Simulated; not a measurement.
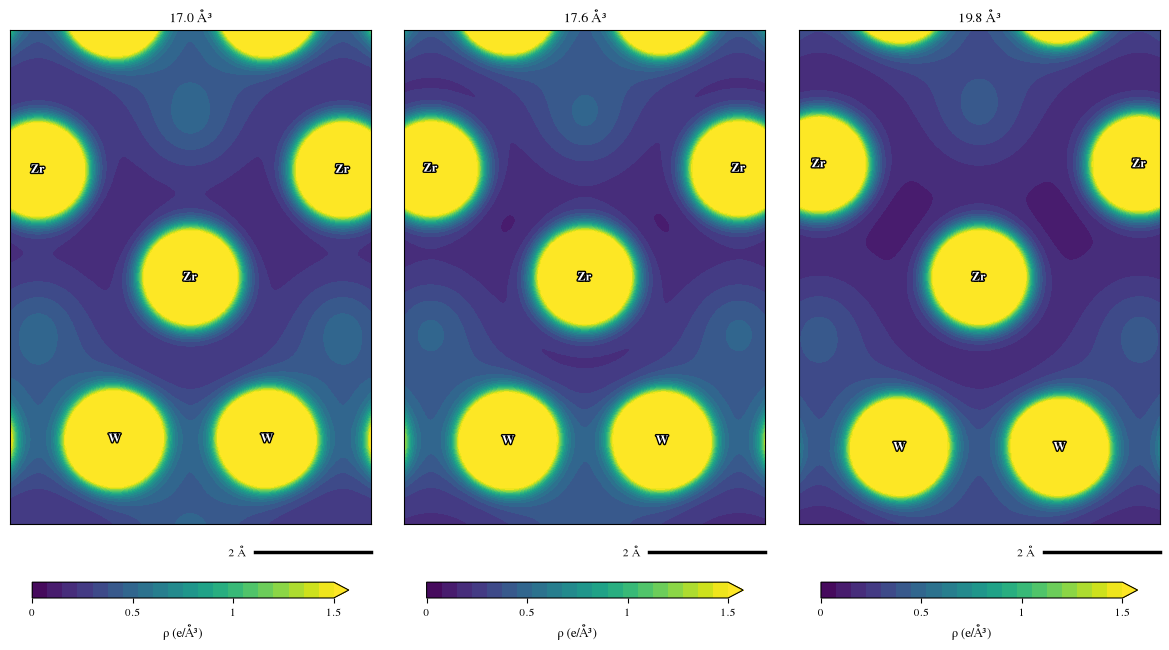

ZrW2. The valence pseudo-density of cells scaled evenly to different volumes (given per atom above each panel), on the (11̄0) plane of each (indices in the axes of the cell below), at one length scale and on one colour scale.

Method: DFT PBE, scalar-relativistic, plane waves, PAW.

In a PAW calculation such maps are meaningful between the atoms, not at the nuclei.

The largest cell:

```yaml
crystal:
  lattice:
    - [0.00000, 3.90210, 3.90210]
    - [3.90210, 0.00000, 3.90210]
    - [3.90210, 3.90210, 0.00000]
  atoms:
    - { symbol: Zr, position: [0.00000, 0.00000, 0.00000] }
    - { symbol: Zr, position: [0.25000, 0.25000, 0.25000] }
    - { symbol: W, position: [0.62500, 0.62500, 0.62500] }
    - { symbol: W, position: [0.12500, 0.62500, 0.62500] }
    - { symbol: W, position: [0.62500, 0.62500, 0.12500] }
    - { symbol: W, position: [0.62500, 0.12500, 0.62500] }
```

| volume (Å³/atom) | W–W contact in the plane (Å) | ρ at its midpoint (e/Å³) | pressure (GPa) | 
| --- | --- | --- | --- |
| 17.00 | 2.622 | 0.489 | 24.1 | 
| 17.56 | 2.651 | 0.469 | 14.8 | 
| 18.68 | 2.706 | ? | ? | 
| 19.80 | 2.759 | 0.403 | −11.1 | 

### What values belong in the row with question marks?

Over the known rows ln ρ falls by 1.41 per Å of W–W distance (a least-squares line), which gives 0.434 e/Å³ at 2.706 Å; the calculation gives 0.434 e/Å³. For the pressure, a straight line in volume between the neighbouring rows gives 1.9 GPa; the calculation gives 0.0, lower because pressure rises ever faster on compression.

Timing: 4 timed runs behind this (PBE single point; inputs of 6 atoms) needed 10 to 82 s of wall time each, on one thread of Arm Neoverse V1. Launch command: `dft run input.yaml --threads 1 --pin off --max-ram 2560MiB --backend cpu --events-out ev --progress --plain --runs-dir out`. The hosts were shared with other jobs. The program was a development build.
